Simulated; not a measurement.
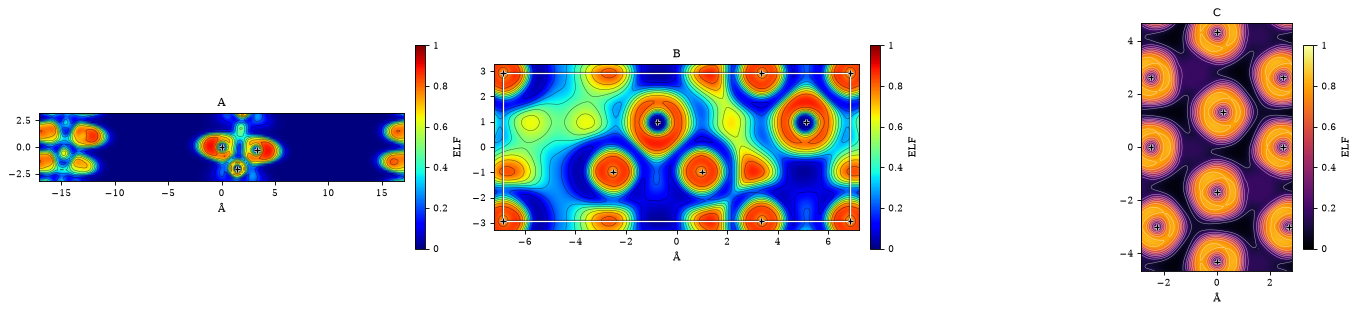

The ELF of 3 systems, each on a plane through atoms (crosses mark nuclei in the plane).

These are results of DFT r2SCAN, scalar-relativistic, plane waves, PAW, not measurements.

System 1: WSe$_{2}$, the (111) plane of the conventional cell. Space group P-6m2; a cell that goes back to a database of computed crystals (as listed there, or changed since), not necessarily the ambient phase.

```xyz
6
Lattice="3.3144 0.0000 0.0000 -1.6572 2.8703 0.0000 0.0000 0.0000 33.3174" Properties=species:S:1:pos:R:3 pbc="T T T"
W     0.0000    0.0000   24.8381
W     0.0000    0.0000    8.4793
Se    0.0000    1.9136   26.4990
Se    0.0000    1.9136   10.1401
Se    0.0000    1.9136    6.8184
Se    0.0000    1.9136   23.1772
```

System 2: Hf$_{2}$S, the (110) plane of the conventional cell. Space group P-3m1; a cell that goes back to a database of computed crystals (as listed there, or changed since), not necessarily the ambient phase; not relaxed (largest force 0.5 eV/Å); computed pressure about −6 GPa in this cell.

System 3: Ga$_{2}$O$_{3}$, the (001) plane of the conventional cell. Space group P1; changed on purpose from its base cell (all Ga atoms moved +0.150 Å, as atom 1 along Cartesian [1 1 1]); not relaxed (largest force 2.0 eV/Å); computed pressure about 3 GPa in this cell.

```cif
data_structure
_symmetry_space_group_name_H-M 'P 1'
_symmetry_Int_Tables_number 1
_cell_length_a 4.9846
_cell_length_b 4.9846
_cell_length_c 5.3253
_cell_angle_alpha 62.095
_cell_angle_beta 62.095
_cell_angle_gamma 60.000
_cell_volume 96.41
loop_
_atom_site_label
_atom_site_type_symbol
_atom_site_fract_x
_atom_site_fract_y
_atom_site_fract_z
_atom_site_occupancy
Ga1 Ga 0.61075 0.64550 0.08554 1
Ga2 Ga 0.82155 0.85630 0.45312 1
Ga3 Ga 0.32155 0.35630 0.95312 1
Ga4 Ga 0.11075 0.14550 0.58554 1
O1 O 0.44637 0.05363 0.75000 1
O2 O 0.75000 0.44637 0.75000 1
O3 O 0.05363 0.75000 0.75000 1
O4 O 0.55363 0.94637 0.25000 1
O5 O 0.25000 0.55363 0.25000 1
O6 O 0.94637 0.25000 0.25000 1
```

Which map belongs to which system?

Answer. Panel A is system 1, WSe$_{2}$: the plane holds W and Se. W–Se (2.53 Å): the ELF is about 0.55 at the midpoint. Panel B is system 2, Hf$_{2}$S: the plane holds Hf and S. Hf–S (2.63 Å): the ELF peaks at about 0.85 in the valence shell of S, 0.8 Å from its nucleus, and is about 0.30 at the midpoint; no localised pair shows between them. Panel C is system 3, Ga$_{2}$O$_{3}$: the plane holds O.

Wall time of the runs: r2SCAN cell relaxation (6 atoms), 59 s; r2SCAN single point (2 runs, 6 to 10 atoms), 53 to 68 s each. They ran on 2 threads of virtual AMD Turin (Zen 5). Launch command: `dft run input.yaml --threads 2 --pin off --max-ram 5120MiB --backend cpu --events-out ev --progress --plain --runs-dir out`. This isn't a like-for-like benchmark. The hosts were shared, so the times are rough. The program was a development build.
